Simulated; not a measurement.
Input

```
crystal:
  lattice:
    - [4.8275356946, 2.7871790329, 5.2431089265]
    - [-4.8275356947, 2.7871790328, 5.2431089265]
    - [1.0e-10, -5.5743580657, 5.2431089265]
  atoms:
    - { symbol: Bi, position: [0.3886005034, 0.3886005034, 0.7219338368] }
    - { symbol: Ga, position: [0.3886005034, 0.7219338368, 0.3886005034] }
    - { symbol: Ga, position: [0.7219338368, 0.0552671701, 0.7219338368] }
    - { symbol: Ga, position: [0.3886005034, 0.0552671701, 0.0552671701] }
    - { symbol: Ga, position: [0.7219338368, 0.3886005034, 0.3886005034] }
    - { symbol: Ga, position: [0.0552671701, 0.7219338368, 0.7219338368] }
    - { symbol: Ga, position: [0.7219338368, 0.7219338368, 0.0552671701] }
    - { symbol: Ga, position: [0.0552671701, 0.0552671701, 0.3886005034] }
    - { symbol: Ga, position: [0.0552671701, 0.3886005034, 0.0552671701] }
    - { symbol: Ga, position: [0.444156059, 0.7774893923, 0.7774893923] }
    - { symbol: Ga, position: [0.444156059, 0.1108227256, 0.444156059] }
    - { symbol: Ga, position: [0.7774893923, 0.444156059, 0.7774893923] }
    - { symbol: Ga, position: [0.444156059, 0.444156059, 0.1108227256] }
    - { symbol: Ga, position: [0.7774893923, 0.7774893923, 0.444156059] }
    - { symbol: Ga, position: [0.1108227256, 0.1108227256, 0.7774893923] }
    - { symbol: Ga, position: [0.7774893923, 0.1108227256, 0.1108227256] }
    - { symbol: Ga, position: [0.1108227256, 0.444156059, 0.444156059] }
    - { symbol: Ga, position: [0.1108227256, 0.7774893923, 0.1108227256] }
    - { symbol: "N", position: [0.5141772744, 0.5141772744, 0.8475106077] }
    - { symbol: "N", position: [0.5141772744, 0.8475106077, 0.5141772744] }
    - { symbol: "N", position: [0.8475106077, 0.180843941, 0.8475106077] }
    - { symbol: "N", position: [0.5141772744, 0.180843941, 0.180843941] }
    - { symbol: "N", position: [0.8475106077, 0.5141772744, 0.5141772744] }
    - { symbol: "N", position: [0.180843941, 0.8475106077, 0.8475106077] }
    - { symbol: "N", position: [0.8475106077, 0.8475106077, 0.180843941] }
    - { symbol: "N", position: [0.180843941, 0.180843941, 0.5141772744] }
    - { symbol: "N", position: [0.180843941, 0.5141772744, 0.180843941] }
    - { symbol: "N", position: [0.2363994966, 0.5697328299, 0.5697328299] }
    - { symbol: "N", position: [0.2363994966, 0.9030661632, 0.2363994966] }
    - { symbol: "N", position: [0.5697328299, 0.2363994966, 0.5697328299] }
    - { symbol: "N", position: [0.2363994966, 0.2363994966, 0.9030661632] }
    - { symbol: "N", position: [0.5697328299, 0.5697328299, 0.2363994966] }
    - { symbol: "N", position: [0.9030661632, 0.9030661632, 0.5697328299] }
    - { symbol: "N", position: [0.5697328299, 0.9030661632, 0.9030661632] }
    - { symbol: "N", position: [0.9030661632, 0.2363994966, 0.2363994966] }
    - { symbol: "N", position: [0.9030661632, 0.5697328299, 0.9030661632] }
  host:
    lattice:
      - [3.2183571298, 0.0, 0.0]
      - [-1.6091785649, 2.7871790328, 0.0]
      - [0.0, 0.0, 5.2431089265]
    atoms:
      - { symbol: Ga, position: [0.6666666667, 0.3333333333, 0.4991348436] }
      - { symbol: Ga, position: [0.3333333333, 0.6666666667, 0.9991348436] }
      - { symbol: "N", position: [0.6666666667, 0.3333333333, 0.8758651564] }
      - { symbol: "N", position: [0.3333333333, 0.6666666667, 0.3758651564] }
basis:
  ecutwfc: 420
  xc_grid: 2
kpoints:
  mp_grid: { grid: [2, 2, 2], shift: [0.5, 0.5, 0.5] }
hamiltonian:
  xc: pbe
scf:
  occupations: { method: gaussian, width: 0.02 }
output:
  forces: true
  stress: false
  eigenvalues: true
  charged_corrections: { defect_position: [0.3886005, 0.3886005, 0.72193384] }
  write_density: true
  write_potential: true
  elf: true
  volumetric_format: npy
relax:
  adjacent_minimum: "off"
  f_tol: 0.03
  max_steps: 40
```

Command:

```sh
dft run input.yaml --threads 8 --pin off --max-ram 16384MiB --backend cpu --events-out ev --progress --plain --runs-dir out
```

The fields are those of the relaxed geometry.

Level of theory: DFT PBE, scalar-relativistic, plane waves, PAW.

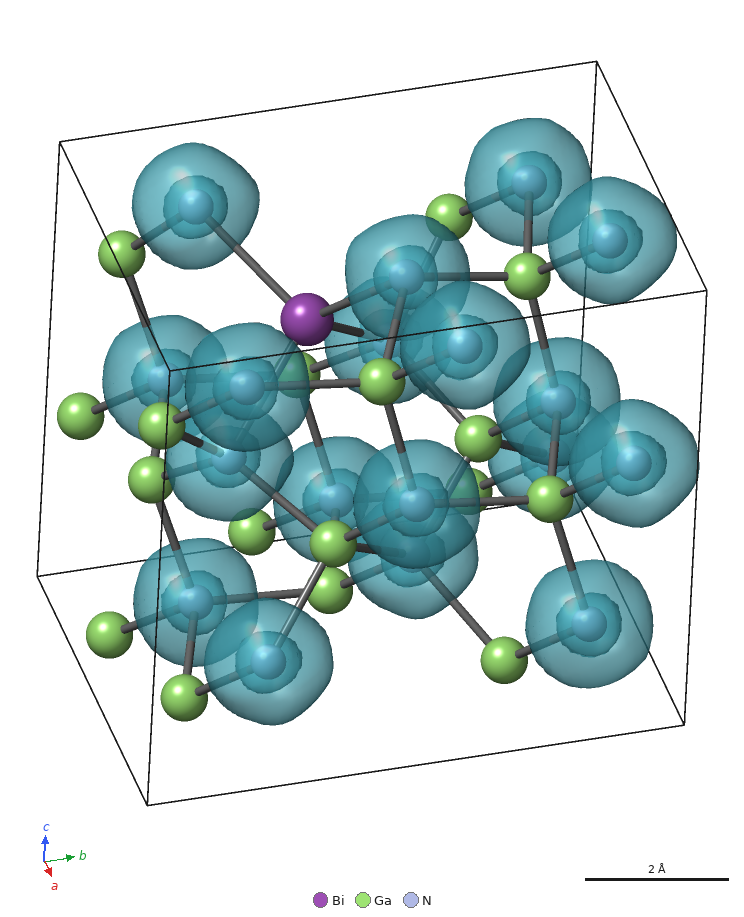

Ga₁₇BiN₁₈ (cell with a defect). Isosurface of the electron localisation function at 0.7 (cyan), seen at an oblique angle. Core shells and regions of very low density are left out. Sticks mark near contacts.

Q: What do the ELF domains correspond to?

A: The surface consists of 18 regions wrapped around N (the valence shell of each), counted in one cell of 36 atoms. Regions shared between cells count once. Profiles from the grid: Ga–N (1.92 Å): the ELF peaks at about 0.85 in the valence shell of N, 0.6 Å from its nucleus, and is about 0.45 at the midpoint. Bi–N (2.26 Å): the ELF peaks at about 0.80 in the valence shell of N, 0.6 Å from its nucleus, and is about 0.30 at the midpoint.

Q: Does the calculation give a band gap?

A: It is gapped, with a Kohn–Sham gap of 1.7 eV on the k-point mesh, an upper bound to the gap of this method.

Time and hardware: the PBE relaxation behind this (36 atoms in its input) needed 35 s (wall time) on 8 threads of Arm Neoverse V1, with a peak memory of 1 GiB. The machine was shared, so the time is rough. The program was a development build.
